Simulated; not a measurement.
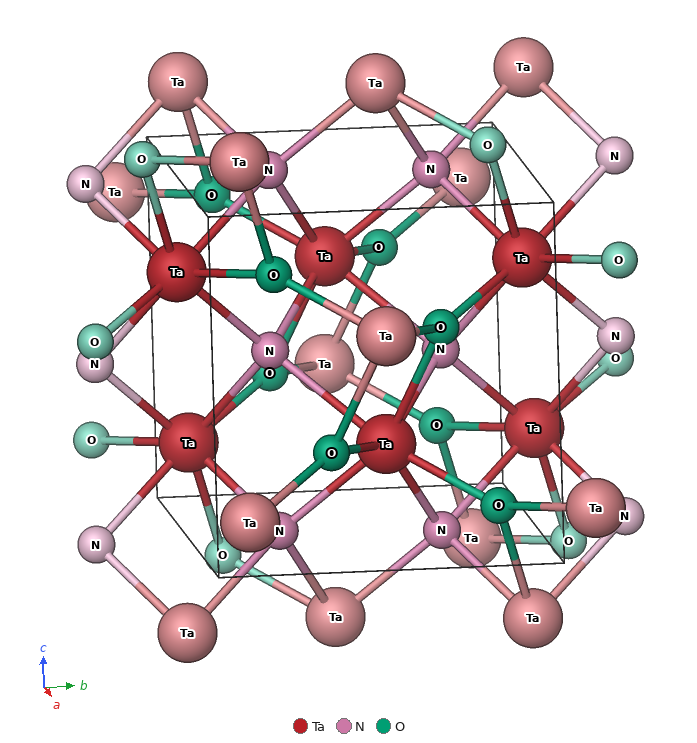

A ball-and-stick rendering, viewed slightly off an axis. One conventional unit cell is outlined, and atoms on its boundary appear in each equivalent place. Outside the box, the atoms bonded to those within are drawn, in fainter colours.

TaNO, space group P2_1/c (No. 14), a = 4.971 Å, b = 5.035 Å, c = 5.186 Å, α = 90.00°, β = 99.64°, γ = 90.00°. The initial geometry was a structure as deposited in the Crystallography Open Database. Earlier steps of the study may have refined or changed the cell and positions. A calculation with the program used it as input.

This one geometry was computed with an electronic-structure code (DFT, plane waves, PAW) at six levels of theory: r2SCANh, r2SCAN, dielectric-dependent PBE0 (fraction 1/eps_inf of PBE), LDA, HSE06 and PBE with spin-orbit coupling. It was relaxed beforehand with r2SCAN.

**Which level gives the highest pressure at this volume, and what does that say about its equilibrium volume?**

Highest: PBE with spin-orbit coupling (5.5 GPa), which points to the largest equilibrium volume. Lowest, with the smallest volume: LDA (-8.6 GPa). Levels within 0.5 GPa of each other can't be told apart.

**How does the band gap change with the level of theory?**

LDA: a gap of 1.86 eV, indirect; PBE with spin-orbit coupling: a gap of 1.98 eV, indirect; r2SCAN: a gap of 2.35 eV, indirect; dielectric-dependent PBE0 (fraction 1/eps_inf of PBE): a gap of 2.84 eV, indirect; r2SCANh: a gap of 3.05 eV, indirect; HSE06: a gap of 3.14 eV, indirect.

**Collect the results in a table.**

| level | cutoff (eV) | k-mesh of the run's cell | gap (eV) | pressure (GPa) |
| --- | --- | --- | --- | --- |
| r2SCANh | 500 | 4×4×4 | 3.05 | -2.1 |
| r2SCAN | 500 | 6×6×6 | 2.35 | 0.0 |
| dielectric-dependent PBE0 (fraction 1/eps_inf of PBE) | 420 | 4×4×4 | 2.84 | 2.1 |
| LDA | 420 | 6×6×6 | 1.86 | -8.6 |
| HSE06 | 420 | 4×4×4 | 3.14 | -2.1 |
| PBE with spin-orbit coupling | 420 | 6×6×6 | 1.98 | 5.5 |

Gaps are taken on the k-mesh, the band path or extra points of each run.

Run times: 6 timed runs behind this (inputs of 12 atoms) took 3 s to 2 min of wall time each (median 51 s), on 4 threads of AMD EPYC 9R45 (Zen 5). Of these: LDA single point, 3 s; r2SCAN single point, 6.7 s; HSE06 single point, 78 s; r2SCANh single point, 2 min. Launch command: `dft run input.yaml --threads 4 --pin off --max-ram 7372MiB --backend cpu --events-out ev --progress --plain --runs-dir out`. This isn't a like-for-like benchmark. The hosts were shared, so the times are rough. The program was a development build.
